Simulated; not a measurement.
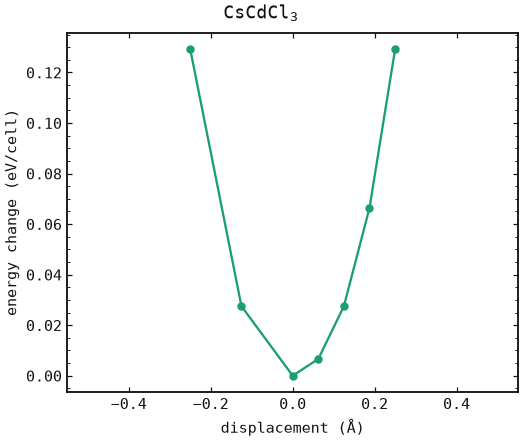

Plotted: energy change against displacement for CsCdCl₃, space group Pm-3m (No. 221).

Starting cell:
```yaml
crystal:
  lattice:
    - [5.20000, 0.00000, 0.00000]
    - [0.00000, 5.20000, 0.00000]
    - [0.00000, 0.00000, 5.20000]
  atoms:
    - { symbol: Cs, position: [0.00000, 0.00000, 0.00000] }
    - { symbol: Cd, position: [0.50000, 0.50000, 0.50000] }
    - { symbol: Cl, position: [0.00000, 0.50000, 0.50000] }
    - { symbol: Cl, position: [0.50000, 0.00000, 0.50000] }
    - { symbol: Cl, position: [0.50000, 0.50000, 0.00000] }
```

Calculation: all atoms of one element of a crystal moved along a line, all else fixed, by plane-wave density functional theory with PAW datasets, free energies less that of the undisturbed cell; scalar-relativistic. Level: LDA, no spin polarisation.

- wave cutoff: 420 eV
- k mesh: 6×6×6
- occupations: Gaussian
- smearing width: 0.05 eV
- k shift: (0, 0, 0) (mesh steps)
- start: as given
- moved element: Cl
- direction: (0, 0, 1) (Cartesian unit vector)

The points at displacement −0.375, −0.125, 0.25 and 0.5 follow from computed ones by symmetry.

The points at displacement −0.5000 Å, −0.3750 Å, 0.3125 Å, 0.3750 Å, 0.4375 Å and 0.5000 Å are left out of the plot. What values does the calculation give there?

| displacement (Å) | energy change (eV/cell) |
| --- | --- |
| −0.5000 | 0.8454 |
| −0.3750 | 0.3652 |
| 0.3125 | 0.2248 |
| 0.3750 | 0.3652 |
| 0.4375 | 0.5655 |
| 0.5000 | 0.8454 |

Limits of the calculation: reference crystal is not relaxed.

Run times: 9 of the runs behind this (LDA single point; inputs of 5 atoms) took 5.4 to 19 s of wall time each (median 13 s), on one thread of Arm Neoverse V1 or Arm Neoverse V2. Launch command: `dft run input.yaml --threads 1 --pin off --max-ram 2560MiB --backend cpu --events-out ev --progress --plain --runs-dir out`. The hosts were shared with other jobs. The program was a development build.
